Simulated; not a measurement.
## What a change does: single-point calculation on ZnInGaO₄

System: ZnInGaO₄ (R3m, 7 atoms in the cell).
Method of the first run: DFT, PBE, plane waves, PAW, no spin polarisation.

The structure derives from a Materials Project entry. The geometry comes from this level: PBE. Text and figures count atoms from 1; the logs count them from 0 in places.

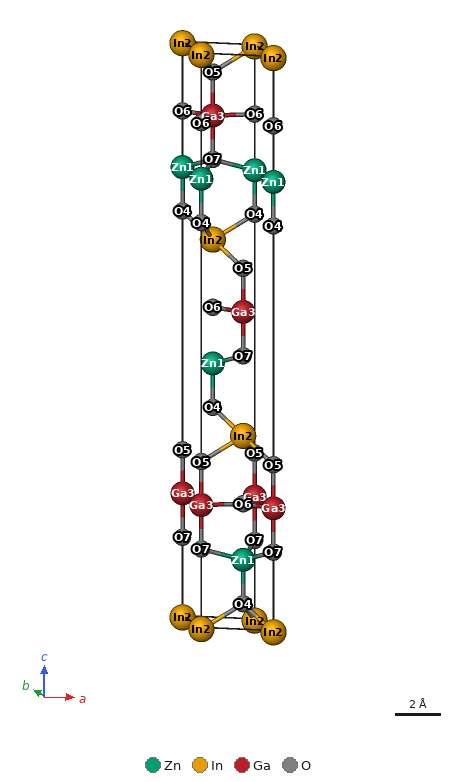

The structure as given in the input (ball-and-stick view of the cell 3 times as large as that of the calculation, set on its symmetry axes, seen slightly off an axis; atoms are numbered from 1 in the order of the input). An atom can appear more than once, as a periodic image.

Input, the first run:
```yaml
crystal:
  lattice:
    - [1.6780898264, 0.968845613, 8.7037315853]
    - [-1.6780898264, 0.968845613, 8.7037315853]
    - [0.0, -1.937691226, 8.7037315853]
  atoms:
    - { symbol: Zn, position: [0.2188059244, 0.2188059244, 0.2188059244] }
    - { symbol: In, position: [0.0030772526, 0.0030772526, 0.0030772526] }
    - { symbol: Ga, position: [0.7870525332, 0.7870525332, 0.7870525332] }
    - { symbol: O, position: [0.2952718308, 0.2952718308, 0.2952718308] }
    - { symbol: O, position: [0.7112323353, 0.7112323353, 0.7112323353] }
    - { symbol: O, position: [0.1210345444, 0.1210345444, 0.1210345444] }
    - { symbol: O, position: [0.8635265792, 0.8635265792, 0.8635265792] }
kpoints:
  mp_grid: { grid: [8, 8, 8] }
hamiltonian:
  xc: pbe
scf:
  occupations: { method: fixed }
  n_extra_bands: 5
output:
  forces: true
  stress: true
  eigenvalues: true
```

Command:
```bash
dft run input.yaml --threads 2 --pin off --max-ram 3686MiB --backend cpu --events-out ev --progress --plain --runs-dir out
```

Hardware: 2 threads of Arm Neoverse V2, 24 GiB of memory available, shared host.

Output, shortened to warnings, some set-up lines, iterations and results (the first run):
```
Basis set: ecut = 420 eV, 1667 PW (Γ), FFT grids on a1−a3, a2−a3, a3, exchange–correlation on 48×48×120 points (8 copies of the dense FFT grid, shifted against one another)
Symmetry: 6 space group operations
k-points: 65 of 512 (time reversal used)
Initial density: superposition of atomic densities (neutral atoms: chi_scale 0, normalization atom), corrected by the library's trained network
[...]
SCF iter   1: F=—  HF=-14971.082749 eV  |F-HF|=—  |Δ(HF+E_count)|=         —  Δρ=1.99e-3  dr2=7.79e-3  ethr=1.77e-3  ⟨swp⟩=5.0  Hψ=7695  notcnv=0  defer=195
SCF iter   2: F=—  HF=-14971.082642 eV  |F-HF|=—  |Δ(HF+E_count)|=   1.07e-4  Δρ=9.95e-4  dr2=2.35e-3  ethr=1.26e-5  ⟨swp⟩=2.0  Hψ=4746  notcnv=0  defer=195
SCF iter   3: F=—  HF=-14971.082361 eV  |F-HF|=—  |Δ(HF+E_count)|=   2.81e-4  Δρ=5.89e-4  dr2=6.48e-4  ethr=3.78e-6  ⟨swp⟩=2.0  Hψ=3510  notcnv=0  defer=195
SCF iter   4: F=—  HF=-14971.082213 eV  |F-HF|=—  |Δ(HF+E_count)|=   1.48e-4  Δρ=1.81e-4  dr2=3.18e-5  ethr=1.05e-6  ⟨swp⟩=2.0  Hψ=3384  notcnv=0  defer=195
SCF iter   5: F=—  HF=-14971.082195 eV  |F-HF|=—  |Δ(HF+E_count)|=   1.81e-5  Δρ=1.04e-4  dr2=8.17e-6  ethr=5.13e-8  ⟨swp⟩=2.0  Hψ=3367  notcnv=0  defer=96
SCF iter   6: F=—  HF=-14971.082193 eV  |F-HF|=—  |Δ(HF+E_count)|=   1.93e-6  Δρ=4.41e-5  dr2=1.55e-6  ethr=1.32e-8  ⟨swp⟩=2.0  Hψ=3380  notcnv=0  defer=99
SCF iter   7: F=—  HF=-14971.082193 eV  |F-HF|=—  |Δ(HF+E_count)|=   2.59e-8  Δρ=1.68e-5  dr2=2.55e-7  ethr=2.49e-9  ⟨swp⟩=2.0  Hψ=3364  notcnv=0  defer=99
SCF iter   8: F=—  HF=-14971.082194 eV  |F-HF|=—  |Δ(HF+E_count)|=   1.85e-7  Δρ=1.18e-5  dr2=1.11e-7  ethr=1.61e-10  ⟨swp⟩=11.8  Hψ=11487  notcnv=0
SCF iter   9: F=-14971.082194 eV  HF=-14971.082194 eV  |F-HF|=5.84e-9  |Δ(HF+E_count)|=   2.03e-8  Δρ=3.02e-6  dr2=6.38e-9  ethr=1.61e-10  ⟨swp⟩=5.0  Hψ=8563  notcnv=0
SCF 1 converged in 9 iterations: F = -14971.082194 eV  dr2 = 6.38e-9
SCF converged after 9 iterations
Free energy (F): -14971.082194 eV
Harris-Foulkes:  -14971.082194 eV  (|F-HF|=5.84e-9)
Internal energy: -14971.082194 eV  (E = F + TS)
E sigma→0 (E₀):  -14971.082194 eV
Fermi energy:    7.855716 eV
--- Per-component energies (eV) ---
  E_band       = -7.439931
  E_kinetic    = 1190.921381
  E_local      = -5924.973281  (includes V_loc(G=0)·N_el)
  E_nonlocal   = 1616.432775
  E_hartree    = 2488.917203
  E_xc         = -711.426350
  E_vxc        = -579.966991  (∫ρ·V_xc dr)
  E_paw        = -8624.346784  (= ΣΔE_a)
  E_vpaw       = -1287.694259  (= ΣTr[D̂ρ^β])
  E_aug_tail   = 0.009186  (compensation charges beyond the density's cutoff)
  E_ewald      = -5006.616323
  E_smearing   = -0.000000  (= −TS)
  E_closure    = -0.000000  (closes the sum)
  Σ components = -14971.082194   (vs F -14971.082194, Δ=0.00e0)
--- Forces (eV/Å), atoms counted from 1 ---
  atom   1  Zn     0.00000000     0.00000000    -0.00128198
  atom   2  In    -0.00000000     0.00000000     0.00299900
  atom   3  Ga    -0.00000000    -0.00000000     0.00246032
  atom   4  O      0.00000000     0.00000000    -0.00064238
  atom   5  O     -0.00000000     0.00000000    -0.00119294
  atom   6  O     -0.00000000     0.00000000     0.00014185
  atom   7  O      0.00000000     0.00000000    -0.00246999
  max |Σ_I F_I| component: 1.39e-5 eV/Å
--- Stress (GPa, compression-positive) ---
       -0.012272       0.000000       0.000000
        0.000000      -0.012272       0.000000
        0.000000       0.000000      -0.017544
  P = ⅓ Tr σ = -0.0140 GPa (-0.140 kbar)
```

The input of the second run differs as follows (lines with − go, lines with + come):
```diff
-    - [1.6780898264, 0.968845613, 8.7037315853]
-    - [-1.6780898264, 0.968845613, 8.7037315853]
-    - [0.0, -1.937691226, 8.7037315853]
+    - [1.6611382651, 0.9590586245, 8.6158090934]
+    - [-1.6611382651, 0.9590586245, 8.6158090934]
+    - [0.0, -1.9181172491, 8.6158090934]
```

How does the second run compare with the first run?

With the same functional and potentials, the second run lies 5.6 meV per atom higher. The gap on the mesh goes from 1.11 to 1.24 eV. The pressure goes from −0.01 to 5.09 GPa. The largest force goes from 0.003 to 0.084 eV/Å. The volume per atom goes from 12.13 to 11.77 Å³. The cell is scaled evenly with the atoms at fixed fractional positions, so −ΔP/Δ ln V estimates the bulk modulus midway between the two volumes: about 170 GPa. The SCF takes 8 iterations against 9. The plane waves at Γ go from 1667 to 1631.

Output, shortened to warnings, some set-up lines, iterations and results (the second run):
```
Basis set: ecut = 420 eV, 1631 PW (Γ), FFT grids on a1−a3, a2−a3, a3, exchange–correlation on 48×48×120 points (8 copies of the dense FFT grid, shifted against one another)
Symmetry: 6 space group operations
k-points: 65 of 512 (time reversal used)
Initial density: superposition of atomic densities (neutral atoms: chi_scale 0, normalization atom), corrected by the library's trained network
[...]
SCF iter   1: F=—  HF=-14971.043445 eV  |F-HF|=—  |Δ(HF+E_count)|=         —  Δρ=2.00e-3  dr2=6.57e-3  ethr=1.77e-3  ⟨swp⟩=5.0  Hψ=7769  notcnv=0  defer=195
SCF iter   2: F=—  HF=-14971.043421 eV  |F-HF|=—  |Δ(HF+E_count)|=   2.41e-5  Δρ=1.01e-3  dr2=1.98e-3  ethr=1.06e-5  ⟨swp⟩=2.0  Hψ=4832  notcnv=0  defer=195
SCF iter   3: F=—  HF=-14971.043226 eV  |F-HF|=—  |Δ(HF+E_count)|=   1.95e-4  Δρ=5.60e-4  dr2=5.58e-4  ethr=3.20e-6  ⟨swp⟩=2.0  Hψ=3510  notcnv=0  defer=195
SCF iter   4: F=—  HF=-14971.043099 eV  |F-HF|=—  |Δ(HF+E_count)|=   1.27e-4  Δρ=1.73e-4  dr2=2.98e-5  ethr=8.99e-7  ⟨swp⟩=2.0  Hψ=3415  notcnv=0  defer=195
SCF iter   5: F=—  HF=-14971.043077 eV  |F-HF|=—  |Δ(HF+E_count)|=   2.21e-5  Δρ=1.11e-4  dr2=8.51e-6  ethr=4.81e-8  ⟨swp⟩=2.0  Hψ=3373  notcnv=0  defer=93
SCF iter   6: F=—  HF=-14971.043074 eV  |F-HF|=—  |Δ(HF+E_count)|=   2.50e-6  Δρ=4.14e-5  dr2=1.38e-6  ethr=1.37e-8  ⟨swp⟩=2.0  Hψ=3381  notcnv=0  defer=93
SCF iter   7: F=—  HF=-14971.043074 eV  |F-HF|=—  |Δ(HF+E_count)|=   6.30e-8  Δρ=1.74e-5  dr2=2.51e-7  ethr=2.22e-9  ⟨swp⟩=2.0  Hψ=3360  notcnv=0  defer=94
SCF iter   8: F=-14971.043074 eV  HF=-14971.043074 eV  |F-HF|=1.12e-8  |Δ(HF+E_count)|=   1.21e-7  Δρ=1.03e-5  dr2=8.49e-8  ethr=1.61e-10  ⟨swp⟩=11.8  Hψ=11383  notcnv=0
SCF 1 converged in 8 iterations: F = -14971.043074 eV  dr2 = 8.49e-8
SCF converged after 8 iterations
Free energy (F): -14971.043074 eV
Harris-Foulkes:  -14971.043074 eV  (|F-HF|=1.12e-8)
Internal energy: -14971.043074 eV  (E = F + TS)
E sigma→0 (E₀):  -14971.043074 eV
Fermi energy:    8.338661 eV
--- Per-component energies (eV) ---
  E_band       = 17.408752
  E_kinetic    = 1194.753571
  E_local      = -5850.734831  (includes V_loc(G=0)·N_el)
  E_nonlocal   = 1617.081189
  E_hartree    = 2462.930934
  E_xc         = -712.635426
  E_vxc        = -581.621766  (∫ρ·V_xc dr)
  E_paw        = -8624.739913  (= ΣΔE_a)
  E_vpaw       = -1287.939736  (= ΣTr[D̂ρ^β])
  E_aug_tail   = 0.009173  (compensation charges beyond the density's cutoff)
  E_ewald      = -5057.707773
  E_smearing   = -0.000000  (= −TS)
  E_closure    = 0.000000  (closes the sum)
  Σ components = -14971.043074   (vs F -14971.043074, Δ=0.00e0)
--- Forces (eV/Å), atoms counted from 1 ---
  atom   1  Zn     0.00000000    -0.00000000     0.02031759
  atom   2  In     0.00000000     0.00000000    -0.01874531
  atom   3  Ga     0.00000000     0.00000000    -0.00120943
  atom   4  O      0.00000000     0.00000000    -0.08405418
  atom   5  O      0.00000000    -0.00000000     0.03595798
  atom   6  O      0.00000000     0.00000000    -0.02360918
  atom   7  O      0.00000000    -0.00000000     0.07138789
  max |Σ_I F_I| component: 4.54e-5 eV/Å
--- Stress (GPa, compression-positive) ---
        5.124167       0.000000       0.000000
        0.000000       5.124167       0.000000
        0.000000       0.000000       5.017708
  P = ⅓ Tr σ = 5.0887 GPa (50.887 kbar)
```

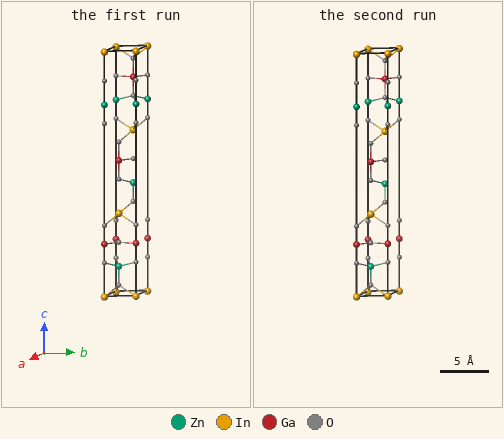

The two input geometries at one scale (ball-and-stick view of the cell 3 times as large as that of the calculation, set on its symmetry axes, seen slightly off an axis). The atoms keep their places relative to the cell (all moves are under 0.005 Å). The drawn cell changes as follows: a = b 3.356 → 3.322 Å (−1.0 %), c 26.111 → 25.847 Å (−1.0 %); the volume changes by −3.0 %. Among the contacts that change: In–O 2.220 → 2.198 Å, O–Zn 2.021 → 2.000 Å, Ga–O 1.997 → 1.977 Å, O–Zn 1.997 → 1.976 Å.

The two runs side by side:

| quantity | the first run | the second run |
| --- | --- | --- |
| outcome | converged | converged |
| free energy per atom (eV) | −2138.7260 | −2138.7204 |
| gap on the mesh (eV) | 1.11 | 1.24 |
| pressure (GPa) | −0.01 | 5.09 |
| volume per atom (Å³) | 12.13 | 11.77 |
| largest force (eV/Å) | 0.003 | 0.084 |
| SCF iterations | 9 | 8 |
| irreducible k-points | 65 | 65 |
| plane waves at Γ | 1667 | 1631 |
| wall time (shared host) | 8.6 s | 7.3 s |

For the second run: The cell is under a pressure of 5.1 GPa at this level, so it is not at its equilibrium volume.
